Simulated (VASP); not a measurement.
```
Si
1.0
     7.67511    0.00000    0.00000
     0.00000    3.83755    0.00000
     0.00000    0.00000   14.27034
Si
8
Direct
  0.59500 0.50000 0.39242
  0.25000 0.00000 0.54754
  0.00000 0.00000 0.45246
  0.34500 0.50000 0.64962
  0.90500 0.50000 0.35038
  0.75000 0.00000 0.54754
  0.50000 0.00000 0.45246
  0.65500 0.50000 0.60758
```

Not relaxed (largest force 1.9 eV/Å).

Method: Kohn-Sham DFT of a periodic cell, LDA, VASP PAW LDA potentials, recommended in VASP 6.6.1.

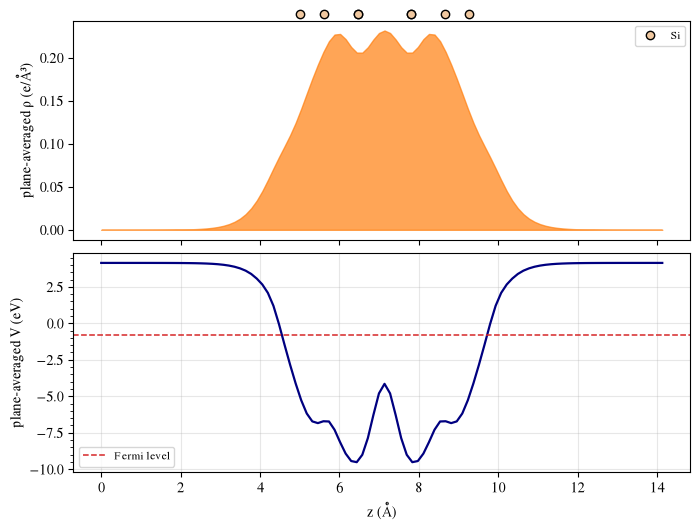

Si (slab). Plane average of the electrostatic potential energy of an electron and of the valence charge density (pseudo) across the slab. Circles mark the heights of the atoms.

How far above the Fermi level of the calculation is the vacuum level?

4.9 eV.

How thick is the slab, and how wide the vacuum?

The outermost nuclei are 4.3 Å apart, in 6 atomic planes; the rest of the cell's height, 10.0 Å, is vacuum.

The VASP run behind this needed 22 s on 2 MPI ranks of Intel Xeon Platinum 8259CL (Skylake/Cascade Lake). Command: `mpirun -np 2 vasp_std > vasp.out`. The host was shared with other jobs.
